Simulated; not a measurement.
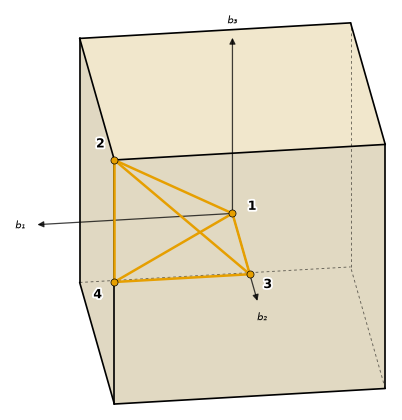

The first Brillouin zone of a simple cubic lattice (cP; extended symbol cP2) is drawn with its special points numbered. Crystal: LiCl, coordinates from a relaxation with the program, DFT, PBEsol, plane waves, PAW. All values are computed from the atomic coordinates in the standard setting (tolerance 0.002 Å).

a = 3.231 Å, b = 3.231 Å, c = 3.231 Å, α = 90.00°, β = 90.00°, γ = 90.00°.

Labels and path follow the convention of Hinuma et al. (2017), as computed by seekpath; the arrows show the directions of the reciprocal primitive vectors b₁, b₂, b₃, in which coordinates are given.

> Give the label and coordinates of each numbered point.

```json
{"no.": "1", "label": "Γ", "coordinates": "(0, 0, 0)"}
{"no.": "2", "label": "R", "coordinates": "(1/2, 1/2, 1/2)"}
{"no.": "3", "label": "X", "coordinates": "(0, 1/2, 0)"}
{"no.": "4", "label": "M", "coordinates": "(1/2, 1/2, 0)"}
```

Time and hardware: the PBEsol relaxation behind this (2 atoms in its input) took 0.83 s of wall time on 2 threads of AMD EPYC 7R13 (Zen 3), with a peak memory of 0.48 GiB. The host was shared, and the program was a development build.
